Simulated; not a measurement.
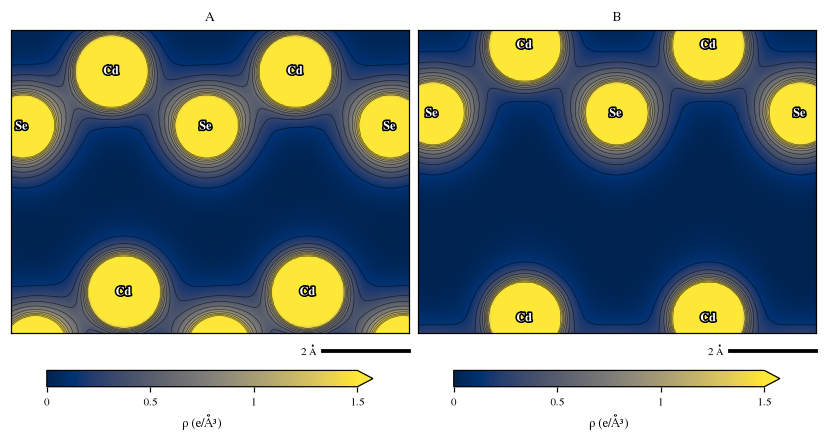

CdSe. The valence pseudo-density of two cells that differ in size and shape, on the (101̄) plane of each (indices in the axes of the calculation cell), at one length scale and on one colour scale; one has 23.9 and the other 29.5 Å³ an atom.

The calculation used DFT PBEsol, scalar-relativistic, plane waves, PAW.

In a PAW calculation such maps are meaningful between the atoms, not at the nuclei.

The larger cell:

```
Cd Se
1.0
     0.00000    3.19338    3.04131
     3.04131    0.00000    3.04131
     3.04131    3.19338    0.00000
Cd Se
1 1
Cartesian
  0.0000 0.0000 0.0000
  4.5620 4.7901 4.5620
```

The smaller cell: a = 3.993 Å, b = 4.303 Å, c = 3.834 Å, α = 58.44°, β = 66.65°, γ = 59.88°.

Q: Which panel shows the smaller cell, and what does the compression change?

A: Panel A is the smaller cell, by 19 % in volume. From the larger cell to the smaller, the shortest Cd–Se contact goes from 2.68 to 2.45 Å, and the density at its midpoint from 0.36 to 0.53 e/Å³; the pressure goes from −2.3 to 12 GPa; the Kohn–Sham gap goes from 0.33 eV to 0.40 eV.

Time and hardware: of two timed runs behind this (PBEsol single point; inputs of 2 atoms), the shorter needed 13 s of wall time and the longer 28 s, on one thread of Arm Neoverse V2. The hosts were shared with other jobs. The program was a development build.
